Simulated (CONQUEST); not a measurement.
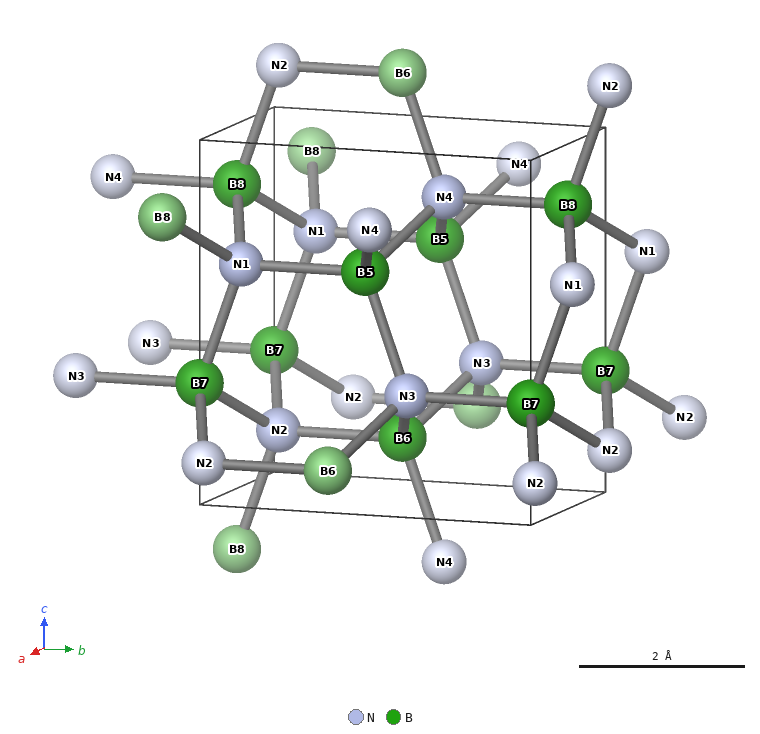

Figure 1. The input geometry (ball-and-stick view of the cell of the calculation, seen slightly off an axis; neighbours outside the cell are drawn fainter; atoms are numbered from 1 in the order of the input).

Single-point calculation at one volume of an equation of state, with input and output: BN

BN (P6₃mc, 8 atoms in the cell), computed with Kohn-Sham DFT of a periodic cell, PBE, PseudoDojo NC PBE, no spin polarisation (CONQUEST 1.3).

The structure derives from a Materials Project entry. It belongs to a series of runs on one base structure; here: volume scaled by 1.06.

**The input**
```
IO.Title BN
IO.Coordinates coords.dat
IO.FractionalAtomicCoords T
IO.Iprint 2
IO.Iprint_init 1
General.NumberOfSpecies 2
General.PseudopotentialType hamann
AtomMove.TypeOfRun static
AtomMove.FullStress T
Grid.PointsAlongX 32
Grid.PointsAlongY 48
Grid.PointsAlongZ 48
DM.SolutionMethod diagon
Diag.MPMesh T
Diag.GammaCentred T
Diag.MPMeshX 10
Diag.MPMeshY 6
Diag.MPMeshZ 6
Diag.kT 0.00183747
minE.SCTolerance 1e-6
SC.MaxIters 100
IO.AtomChargeOutput T
%block ChemicalSpeciesLabel
1 14.010 N
2 10.810 B
%endblock
```

Machine: 1 thread of AMD EPYC (Zen 3), 24 GiB of memory available, shared host.

Command:
```bash
OMP_NUM_THREADS=1 Conquest
```

**Output**
```
Simulation cell dimensions:     4.9209 a0 x     8.1443 a0 x     8.5233 a0

      Atomic coordinates (a0)
         Atom         X         Y         Z  Species
            1    0.0000    1.0203    5.6822        1
            2    2.4605    1.0203    1.4205        1
            3    0.0000    5.0924    2.8411        1
            4    2.4605    5.0924    7.1027        1
            5    0.0000    4.0699    5.6822        2
            6    2.4605    4.0699    1.4205        2
            7    0.0000    8.1420    2.8411        2
            8    2.4605    8.1420    7.1027        2

         Monkhorst-Pack mesh:  10 x   6 x   6 gamma-centred
        This calculation includes non-local pseudopotentials,
         with a maximum core radius of      6.81425162

    Job title: BN
    Job to be run: static calculation

    Ground state search:
      Support functions represented with PAO basis
      1:1 PAO to SF mapping
      Non-spin-polarised electrons
      Solving for the K matrix using diagonalisation
      Using Fermi-Dirac smearing

    Integration grid size:     32 x   48 x   48

    Integration grid spacing:  0.154 a0 x 0.170 a0 x 0.178 a0

    Number of species:  2
    --------------------------------------------------------
    |   #  mass (au)  Charge (e)  SF Rad (a0)  NSF  Label  |
    --------------------------------------------------------
    |   1     14.010       5.000        5.682   13  N      |
    |   2     10.810       3.000        7.103   13  B      |
    --------------------------------------------------------
          SCF tolerance:                 0.00000100
          SCF iterations:               100

    The functional used will be GGA PBE96

           radial cut-off to be used is taken to be max PAO cut-off radius for this species:    5.483972

           greatest ang. mom. for making density from PAOs:  2

           radial cut-off to be used is taken to be max PAO cut-off radius for this species:    6.814252

           greatest ang. mom. for making density from PAOs:  2
    Minimum blocs/proc is     1152. Maximum blocs/proc is     1152
    set_atom_dens: In set_atomic_density, electrons :      32.000000000000
 matrix_size & matrix_size_padH =          104         104

    Screened ion int: energy:     -36.117023906884 Ha

    new_SC_potl: Starting.  Tolerance:  0.10000E-05

    PulayMixSC: Starting Pulay mixing, A_up =  0.500 A_dn =  0.500
    PulayMixSC: Spin non-polarised calculation.
          Harris-Foulkes Energy            :       -53.660787892855666 Ha
          (TS=0 as O(N) or entropic contribution is negligible)
          DFT Total Energy                 :       -53.447637237323448 Ha
          Total number of electrons        :        31.999999999999503
    PulayMixSC: Pulay iteration     1 residual:              0.86673E-02
          Harris-Foulkes Energy            :       -53.570015257761398 Ha
          (TS=0 as O(N) or entropic contribution is negligible)
          DFT Total Energy                 :       -53.552825135666133 Ha
          Total number of electrons        :        32.000003616179136
    PulayMixSC: Pulay iteration     2 residual:              0.34676E-02
          Harris-Foulkes Energy            :       -53.562360881809653 Ha
          (TS=0 as O(N) or entropic contribution is negligible)
          DFT Total Energy                 :       -53.561603378361774 Ha
          Total number of electrons        :        32.000003052172410
    PulayMixSC: Pulay iteration     3 residual:              0.13744E-02
          Harris-Foulkes Energy            :       -53.561799939871662 Ha
          (TS=0 as O(N) or entropic contribution is negligible)
          DFT Total Energy                 :       -53.561796956775346 Ha
          Total number of electrons        :        32.000003435368022
    PulayMixSC: Pulay iteration     4 residual:              0.11672E-03
          Harris-Foulkes Energy            :       -53.561798905772342 Ha
          (TS=0 as O(N) or entropic contribution is negligible)
          DFT Total Energy                 :       -53.561797997568448 Ha
          Total number of electrons        :        32.000003452188217
    PulayMixSC: Pulay iteration     5 residual:              0.22912E-04
          Harris-Foulkes Energy            :       -53.561798443096549 Ha
          (TS=0 as O(N) or entropic contribution is negligible)
          DFT Total Energy                 :       -53.561798396638110 Ha
          Total number of electrons        :        32.000003434239851
    PulayMixSC: Pulay iteration     6 residual:              0.45416E-05
          Harris-Foulkes Energy            :       -53.561798415379513 Ha
          (TS=0 as O(N) or entropic contribution is negligible)
          DFT Total Energy                 :       -53.561798415427752 Ha
          Total number of electrons        :        32.000003431602273
    PulayMixSC: Pulay iteration     7 residual:              0.32424E-06
    PulayMixSC: Reached SCF tolerance of  0.32424E-06 after      7 iterations
      | Number of electrons      =        32.000003
      |* band energy as 2Tr[K.H] =       -18.182670168396601 Ha
      |  screened ion-ion energy =       -36.117023906883809 Ha
      |  Ha correction           =        -1.568081284032469 Ha
      |  XC correction           =         2.305972517406651 Ha
      |* Harris-Foulkes energy   =       -53.561798415379513 Ha
      |* DFT total energy        =       -53.561798415427752 Ha
      |  estimated accuracy      =         0.000000000048239 Ha

    force: Forces on atoms (Ha/a0)
    force:  Atom   X              Y              Z
    force:     1  -0.0000000000  -0.0008843204  -0.0000508699
    force:     2  -0.0000000000  -0.0008843204  -0.0000508699
    force:     3   0.0000000000  -0.0008843204   0.0000508699
    force:     4   0.0000000000  -0.0008843204   0.0000508699
    force:     5   0.0000000000   0.0009416320  -0.0000009334
    force:     6   0.0000000000   0.0009416320  -0.0000009334
    force:     7  -0.0000000000   0.0009416320   0.0000009334
    force:     8   0.0000000000   0.0009416320   0.0000009334

    force: Maximum force :        0.00094163(Ha/a0) on atom         5 in y direction
    force: Force Residual:        0.00091413 Ha/a0
    force: Total stress:         18.02700725     0.00000000     0.00000000 GPa
                             0.00000000    18.37852445     0.00000000
                             0.00000000     0.00000000    18.11930715
    force: Average pressure:    -18.17494628 GPa

    force: Finished force
    get_E_and_F: Change in energy during last step of electronic optimisation:  0.27717E-07

    BIBLIOGRAPHY: Please consider citing the following references in the conquest.bib file

    CONQUEST:         Bowler2002pt, Miyazaki2004, Nakata2020
    Basis:            Bowler2019
    DM:               Bowler:2006xr
    Pseudopotentials: Hamann2013, Bowler2019
    XC functional:    Perdew1996
```

**File coords.dat**
```
    4.9209027000     0.0000000000     0.0000000000
    0.0000000000     8.1442576659     0.0000000000
    0.0000000000     0.0000000000     8.5232534952
8
  0.0000000000   0.1252760000   0.6666666670 1 T T T
  0.5000000000   0.1252760000   0.1666666670 1 T T T
  0.0000000000   0.6252760000   0.3333333330 1 T T T
  0.5000000000   0.6252760000   0.8333333330 1 T T T
  0.0000000000   0.4997240000   0.6666666670 2 T T T
  0.5000000000   0.4997240000   0.1666666670 2 T T T
  0.0000000000   0.9997240000   0.3333333330 2 T T T
  0.5000000000   0.9997240000   0.8333333330 2 T T T
```

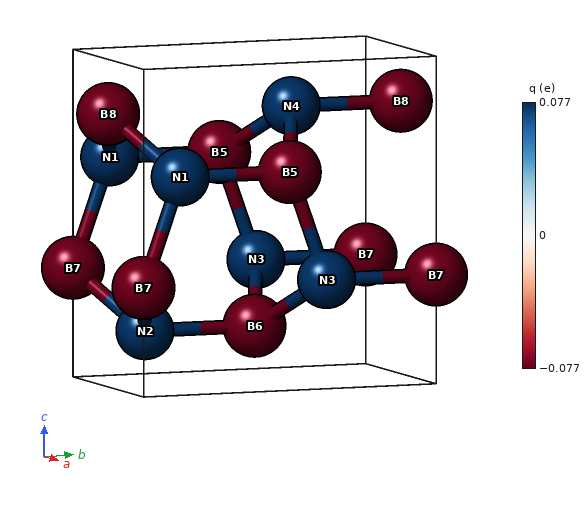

Figure 2. Mulliken charges, as the colour of each atom (ball-and-stick view of the cell of the calculation, seen slightly off an axis; atoms are numbered from 1 in the order of the input). By element: N +0.07 and B −0.07 e.

**Key numbers**

- outcome: converged
- space group (tolerance 0.01 Å): P6₃mc (186)
- electrons treated: 32
- free energy: −1457.4908 eV
- Fermi energy: −3.691 eV
- gap on the k-point mesh: 5.42 eV
- pressure: −18.17 GPa
- largest force (length of the vector): 0.048 eV/Å
- wall time: 4.1 min
- peak memory: 1.1 GiB

**Notes**

The cell is under a tension of 18.2 GPa at this level, so it is not at its equilibrium volume.
